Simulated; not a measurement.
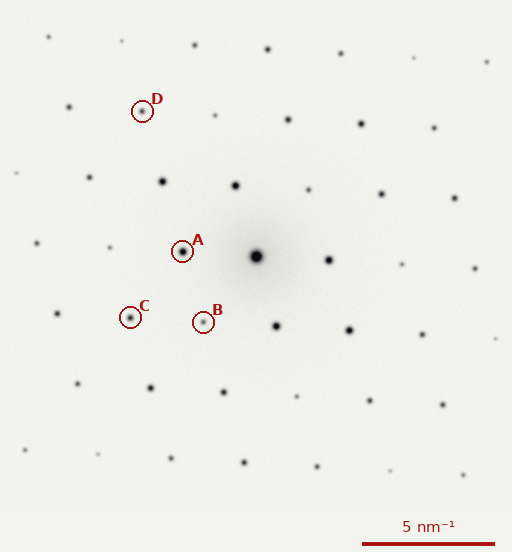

Computed electron diffraction pattern, 300 kV, single scattering only, B = 1 Å². The zone axis points towards the electron source and the pattern is seen from the source side.

Crystal: GaSb, space group F-43m (No. 216), a = 6.215 Å. Structure: coordinates from a relaxation with the program, DFT, PAW plane waves, pbe.

Spot A is indexed -1 1 1 and spot B 0 0 2.

> Index the other marked spots.

C = A + B = -1 1 3 (d = 1.874 Å). D = 3A − 2B = -3 3 -1 (d = 1.426 Å).

> Which zone axis is this?

The cross product of A and B is parallel to [110]; every spot obeys hu + kv + lw = 0.

Run time: the run behind this (2 atoms in its input) needed 20 s of wall time on 2 threads (processor not recorded). The program was a development build.
